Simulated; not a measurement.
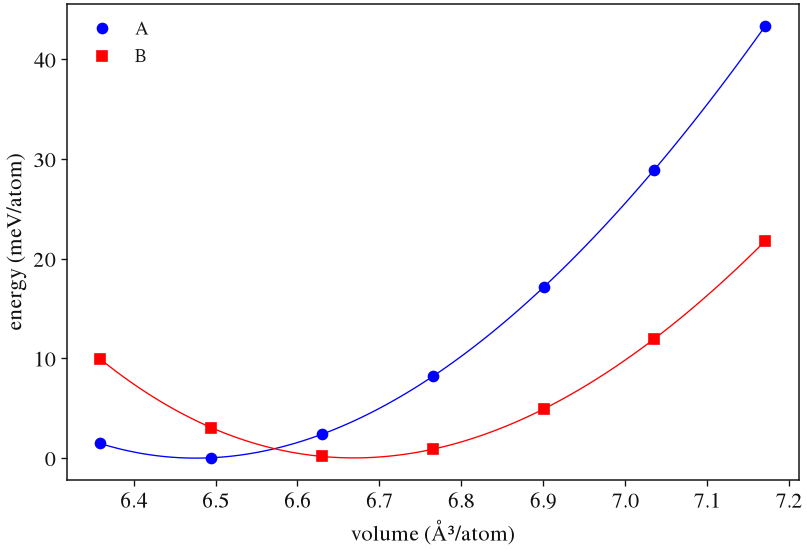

The figure compares two calculations of the energy against volume, each curve from its own zero. The first is for Be₂C, space group Fm-3m (No. 225).

The cell holds 3 atoms.

How it was computed, with an electronic-structure code: all-electron LAPW DFT, no spin polarisation; energies at scaled volumes of the given cell, shape and fractions fixed, counted from the fit's minimum, third-order Birch-Murnaghan fit. Level: LDA.

| setting | value |
| --- | --- |
| k mesh | 11×11×11 |
| occupations | Fermi–Dirac |
| smearing width | 0.05 eV |
| potentials | all electron LAPW, scalar relativistic |
| program settings | basis error eV/atom 0.002 |

In the second, the level changes from LDA to PBEsol.

**Which of A and B is the second calculation, and what did the change do?**

B. The equilibrium volume rises from 6.48 to 6.67 Å³/atom (+2.9 %) and the bulk modulus falls from 218 to 206 GPa (−5.5 %).

V0 and the bulk modulus come from third-order Birch–Murnaghan fits.

Wall-clock times with 3 atoms in the input: LDA equation of state, 8.9 s on 2 threads of Intel Xeon 6975P-C (Granite Rapids); PBEsol equation of state, 15 s on 2 threads of Arm Neoverse V1. The times give a sense of scale, and aren't a controlled comparison. The hosts were shared, and the program was a development build.
